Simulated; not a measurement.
Al2SiO5

```cif
data_structure
_symmetry_space_group_name_H-M 'P 1'
_symmetry_Int_Tables_number 1
_cell_length_a 7.7187
_cell_length_b 7.8402
_cell_length_c 5.5309
_cell_angle_alpha 90.000
_cell_angle_beta 90.000
_cell_angle_gamma 90.000
_cell_volume 334.71
loop_
_atom_site_label
_atom_site_type_symbol
_atom_site_fract_x
_atom_site_fract_y
_atom_site_fract_z
_atom_site_occupancy
Al1 Al 0.00000 0.00000 0.24239 1
Al2 Al 0.50000 0.50000 0.25761 1
Al3 Al 0.00000 0.00000 0.75761 1
Al4 Al 0.50000 0.50000 0.74239 1
Al5 Al 0.86964 0.36177 0.00000 1
Al6 Al 0.13036 0.63823 0.00000 1
Al7 Al 0.36964 0.13823 0.50000 1
Al8 Al 0.63036 0.86177 0.50000 1
Si1 Si 0.24533 0.25010 0.00000 1
Si2 Si 0.75467 0.74990 0.00000 1
Si3 Si 0.74533 0.24990 0.50000 1
Si4 Si 0.25467 0.75010 0.50000 1
O1 O 0.07689 0.86218 0.00000 1
O2 O 0.92311 0.13782 0.00000 1
O3 O 0.57689 0.63782 0.50000 1
O4 O 0.42311 0.36218 0.50000 1
O5 O 0.07467 0.86131 0.50000 1
O6 O 0.92533 0.13869 0.50000 1
O7 O 0.57467 0.63869 0.00000 1
O8 O 0.42533 0.36131 0.00000 1
O9 O 0.10274 0.40057 0.00000 1
O10 O 0.89726 0.59943 0.00000 1
O11 O 0.60274 0.09943 0.50000 1
O12 O 0.39726 0.90057 0.50000 1
O13 O 0.22836 0.13147 0.24040 1
O14 O 0.77164 0.86853 0.24040 1
O15 O 0.72836 0.36853 0.25960 1
O16 O 0.27164 0.63147 0.25960 1
O17 O 0.77164 0.86853 0.75960 1
O18 O 0.22836 0.13147 0.75960 1
O19 O 0.27164 0.63147 0.74040 1
O20 O 0.72836 0.36853 0.74040 1
```

Space group Pnnm.

The calculation used DFT LDA, scalar-relativistic, plane waves, PAW.

Core electrons are frozen (PAW), and the valence fields are smoothed inside the atomic spheres.

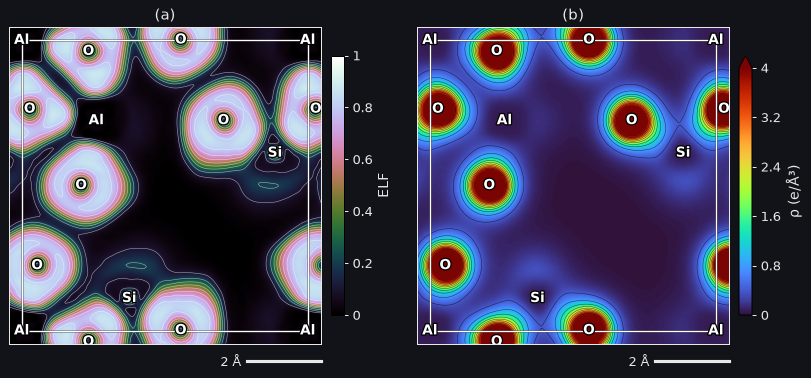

Figure 1. (a) ELF; (b) valence charge density (pseudo) on the (001) plane of the conventional cell.

### What do the fields say about this system?

Atoms in the plane: Al, Si and O.
Si–O (1.61 Å): ρ at the midpoint is about 1.3 e/Å³; the ELF peaks at about 0.85 between the atoms, as expected for a short, strongly polar bond.
Al–O (1.80 Å): the density is about 0.73 e/Å³ at the midpoint; the ELF peaks at about 0.85 in the valence shell of O, 0.6 Å from its nucleus, and is about 0.85 at the midpoint.
Al–O (1.88 Å): the density is about 0.61 e/Å³ at the midpoint; the ELF peaks at about 0.85 in the valence shell of O, 0.6 Å from its nucleus, and is about 0.85 at the midpoint.
Between the atoms the lowest density in this plane is 0.002 e/Å³.
The ELF also peaks beside O, away from the bonds: lone-pair regions.

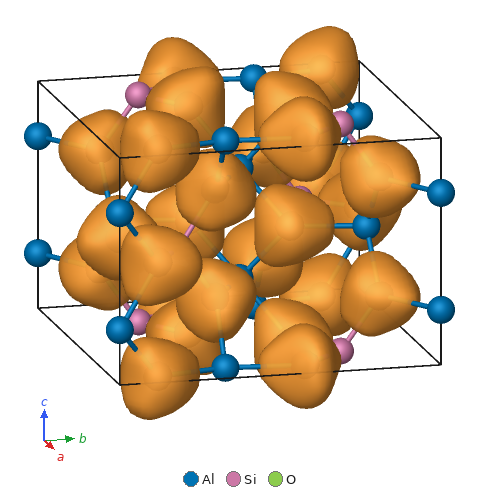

Figure 2. Isosurface of the ELF at 0.65 (orange), seen slightly off an axis. Only the valence region is drawn (cores and ρ < 0.01 e/Å³ removed). Sticks mark near contacts.

### What do the ELF domains correspond to?

The surface consists of 20 regions on O in which the atom's valence shell and bonds are merged, counted in one cell of 32 atoms. Any copies at cell faces, edges or corners count once.

### Does the calculation make it a metal, or give it a gap?

It is gapped, with a Kohn–Sham gap of 5.0 eV at the computed k-points, an upper bound to the gap of this method.

Timing: the LDA cell relaxation behind this (32 atoms in its input) needed 2 min (wall time) on 8 threads of AMD EPYC (Zen 3), with a peak memory of 2.2 GiB. The command was `dft run input.yaml --threads 8 --pin off --max-ram 22528MiB --backend cpu --events-out ev --progress --plain --runs-dir out`. The host was shared, so the time is rough. The program was a development build.
